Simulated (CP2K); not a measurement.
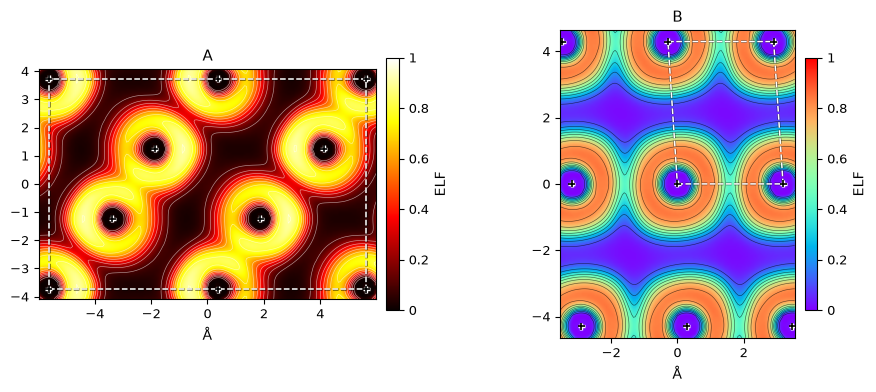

The electron localisation function of 2 systems, each on a plane through atoms (crosses mark nuclei in the plane).

Method: CP2K 2026.2, Kohn-Sham DFT of a periodic cell, PBEsol, GTH-PBE with UZH-TZVP basis.

System 1: Te, the (11̄0) plane of the conventional cell. Space group P-1; a structure from a database of computed crystals, not necessarily the ambient phase; changed on purpose from its base cell (cell strained at random at fixed volume); computed pressure about 2 GPa in this cell.

```xyz
1
Lattice="0.1729 -3.1111 0.0000 -3.1473 0.0000 0.0000 0.1438 0.1532 -3.1809" Properties=species:S:1:pos:R:3 pbc="T T T"
Te    0.0864   -1.5555    0.0000
```

System 2: Sb, the (110) plane of the conventional cell. Space group R-3m; not relaxed (largest force 0.3 eV/Å); computed pressure about 3 GPa in this cell.

### Which map belongs to which system?

Panel A is system 2, Sb: the plane holds Sb. Sb–Sb (2.91 Å): the ELF peaks at about 0.85 between the atoms; a shared electron pair. Panel B is system 1, Te: the plane holds Te. Te–Te (3.19 Å): the ELF is about 0.45 at the midpoint.

Run times: of two timed runs behind this (PBEsol single point), the shorter took 10 s of wall time and the longer 16 s, on one thread of Arm Neoverse V2. Launch command of the longer: `OMP_NUM_THREADS=1 cp2k.psmp -i sb_scf.inp -o sb_scf.out`. The hosts were shared, so the times are rough.
